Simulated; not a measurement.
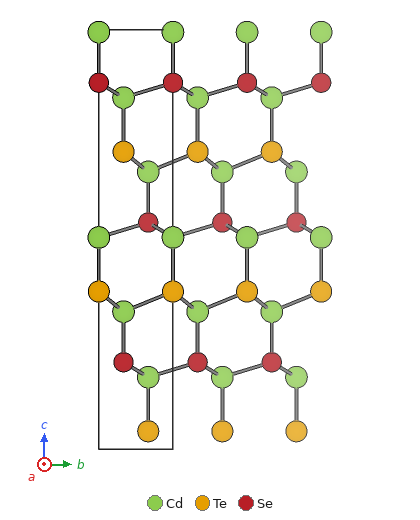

The picture looks along a close-packed row of the hexagonal mesh; c points upwards. Every atom sits on one of the three columns of the mesh; call them A, B, C in the order in which they first turn up. The sequence starts with the first layer at or above the cell's origin.

Cd₂TeSe (space group R3m, No. 160). Coordinates: the input geometry of an electronic-structure calculation (not necessarily at equilibrium).

### List the layers of one repeat.

Te(A) – Cd(A) – Se(B) – Cd(B) – Te(C) – Cd(C) – Se(A) – Cd(A) – Te(B) – Cd(B) – Se(C) – Cd(C) (twelve layers in 21.99 Å).

### How are the Se and Te layers alone stacked?

Se and Te layers alone: ABCABC, the cubic close-packed type.

### Which positions between or in the Se and Te layers do the other atoms fill?

Cd: six tetrahedral sites in each hexagonal cell.

Cost: the r2SCAN single point behind this (4 atoms in its input) needed 7.2 min of wall time on one thread (processor not recorded). The program was a development build.
